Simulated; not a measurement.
The input:

```
crystal:
  lattice:
    - [2.7000042443, 0.0, 0.0]
    - [0.0, 4.9966657526, 0.0]
    - [0.0, 0.0, 26.6890709858]
  atoms:
    - { symbol: O, position: [0.5, 0.2195536449, 0.3184824232] }
    - { symbol: W, position: [0.0, 0.0, 0.3595867456] }
    - { symbol: O, position: [0.5, 0.7804463551, 0.400691068] }
    - { symbol: O, position: [0.0, 0.2804463551, 0.4120912595] }
    - { symbol: W, position: [0.5, 0.5, 0.4531955819] }
    - { symbol: O, position: [0.0, 0.7195536449, 0.4942999043] }
    - { symbol: O, position: [0.5, 0.2195536449, 0.5057000957] }
    - { symbol: W, position: [0.0, 0.0, 0.5468044181] }
    - { symbol: O, position: [0.5, 0.7804463551, 0.5879087405] }
    - { symbol: O, position: [0.0, 0.2804463551, 0.599308932] }
    - { symbol: W, position: [0.5, 0.5, 0.6404132544] }
    - { symbol: O, position: [0.0, 0.7195536449, 0.6815175768] }
basis:
  ecutwfc: 420
kpoints:
  mp_grid: { grid: [11, 6, 1] }
hamiltonian:
  xc: pbe
scf:
  occupations: { method: gaussian, width: 0.1 }
output:
  forces: true
  eigenvalues: true
relax:
  adjacent_minimum: "off"
  f_tol: 0.03
  max_steps: 70
  constraints: [{ sites: [0, 1, 2, 3, 4, 5] }]
efield:
  axis: 3
  dipole_correction: true
  ramp_width: 0.04
```

Command:
```bash
dft run input.yaml --threads 2 --pin off --max-ram 5120MiB --backend cpu --events-out ev --progress --plain --runs-dir out
```

What does the potential across the slab give for the work function?

The work function is 5.88 eV at the right face and 5.61 eV at the left. The vacuum levels differ by 0.27 eV, so the slab carries a dipole along its normal. Some atoms were held fixed in the relaxation, which can itself make the faces differ. The outermost atoms are 9.9 Å apart, which leaves 16.8 Å of vacuum in a cell 26.7 Å high.

Spin-orbit coupling is left out, which matters for W.

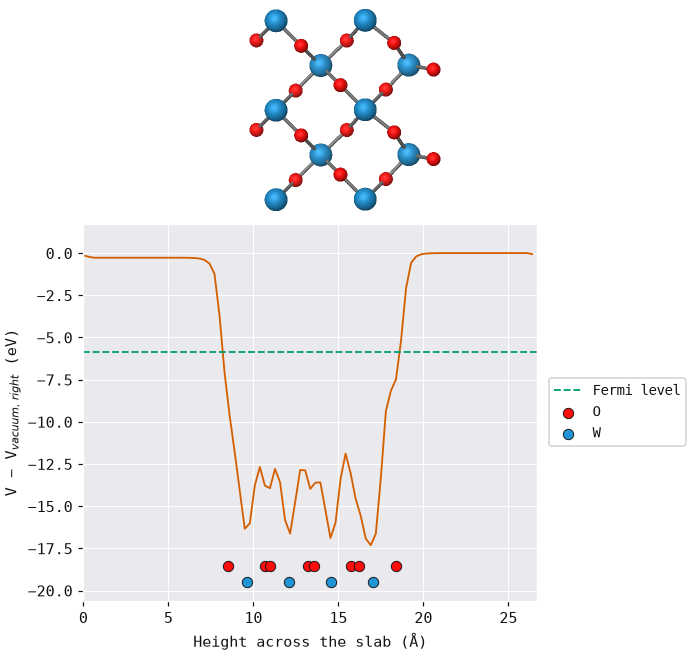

Plane-averaged electrostatic potential energy of an electron across the slab; circles at the bottom mark the heights of the atoms (positions after relaxation). The structure is drawn too.

Cost: a run of the PBE relaxation behind this (12 atoms in its input) needed 2.5 min (wall time) on 2 threads of Intel Xeon Platinum 8488C (Sapphire Rapids), with a peak memory of 0.87 GiB. The host was shared with other jobs. The program was a development build.
